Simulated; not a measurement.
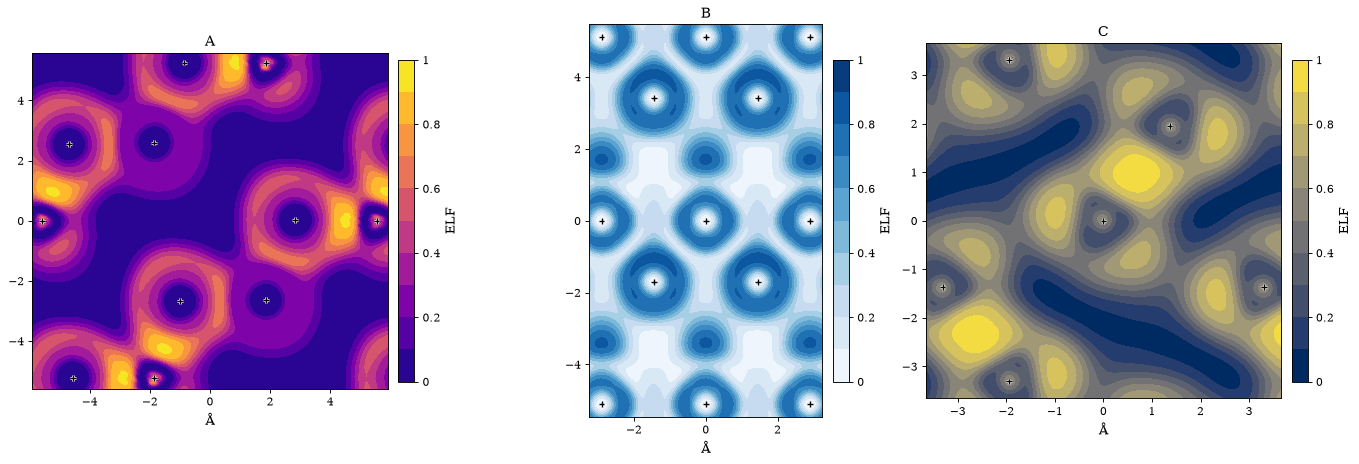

The ELF of 3 systems, each on a plane through atoms (crosses mark nuclei in the plane).

All numbers below come from an electronic-structure code, DFT PBE, scalar-relativistic, plane waves, PAW.

System 1: TaN, the (011) plane of the calculation cell. Space group P-6m2.

```yaml
crystal:
  lattice:
    - [0.00000, 0.00000, -5.79554]
    - [2.95018, -5.10987, 0.00000]
    - [-5.90037, 0.00000, 0.00000]
  atoms:
    - { symbol: Ta, position: [0.25000, 0.16667, 0.33333] }
    - { symbol: Ta, position: [0.75000, 0.16667, 0.33333] }
    - { symbol: Ta, position: [0.25000, 0.66667, 0.33333] }
    - { symbol: Ta, position: [0.75000, 0.66667, 0.33333] }
    - { symbol: Ta, position: [0.25000, 0.16667, 0.83333] }
    - { symbol: Ta, position: [0.75000, 0.16667, 0.83333] }
    - { symbol: Ta, position: [0.25000, 0.66667, 0.83333] }
    - { symbol: Ta, position: [0.75000, 0.66667, 0.83333] }
    - { symbol: N, position: [0.50000, 0.00000, 0.50000] }
    - { symbol: N, position: [0.00000, 0.00000, 0.50000] }
    - { symbol: N, position: [0.50000, 0.50000, 0.50000] }
    - { symbol: N, position: [0.00000, 0.50000, 0.50000] }
    - { symbol: N, position: [0.50000, 0.00000, 0.00000] }
    - { symbol: N, position: [0.00000, 0.00000, 0.00000] }
    - { symbol: N, position: [0.50000, 0.50000, 0.00000] }
    - { symbol: N, position: [0.00000, 0.50000, 0.00000] }
```

System 2: Al$_{8}$In$_{7}$Sb$_{17}$ (cell with a defect), the (11̄0) plane of the calculation cell. 

System 3: Si, the (100) plane of the conventional cell. Space group Ia-3.

```
Si
1.0
     6.62180    0.00000    0.00000
     0.00000    6.62180    0.00000
     0.00000    0.00000    6.62180
Si
16
Direct
  0.10300 0.10300 0.10300
  0.60300 0.60300 0.60300
  0.89700 0.39700 0.10300
  0.39700 0.89700 0.60300
  0.10300 0.89700 0.39700
  0.60300 0.39700 0.89700
  0.39700 0.10300 0.89700
  0.89700 0.60300 0.39700
  0.39700 0.39700 0.39700
  0.89700 0.89700 0.89700
  0.60300 0.10300 0.39700
  0.10300 0.60300 0.89700
  0.39700 0.60300 0.10300
  0.89700 0.10300 0.60300
  0.10300 0.39700 0.60300
  0.60300 0.89700 0.10300
```

Q: Match each panel to its system.

A: Panel A is system 2, Al$_{8}$In$_{7}$Sb$_{17}$: the plane holds Al, In and Sb. Al–Sb (2.71 Å): the ELF peaks at about 0.90 between the atoms. Panel B is system 1, TaN: the plane holds Ta and N. Ta–N (2.24 Å): the ELF peaks at about 0.80 in the valence shell of N, 0.7 Å from its nucleus, and is about 0.20 at the midpoint: no localised pair shows between them. Panel C is system 3, Si: the plane holds Si. Si–Si (2.38 Å): the ELF peaks at about 0.95 between the atoms.

Wall times: PBE single point (2 runs, 8 to 16 atoms), 4.5 to 9.4 s each on 2 to 4 threads of Intel Xeon at 2.7 GHz; PBE relaxation (32 atoms), 2.6 min on 4 threads of Intel Xeon at 2.5 GHz (Skylake/Cascade Lake). Launch command of the longest: `dft run input.yaml --threads 4 --pin off --max-ram 10240MiB --backend cpu --events-out ev --progress --plain --runs-dir out`. Each time covers all that its run computed. The hosts were shared, so the times are rough. The program was a development build.
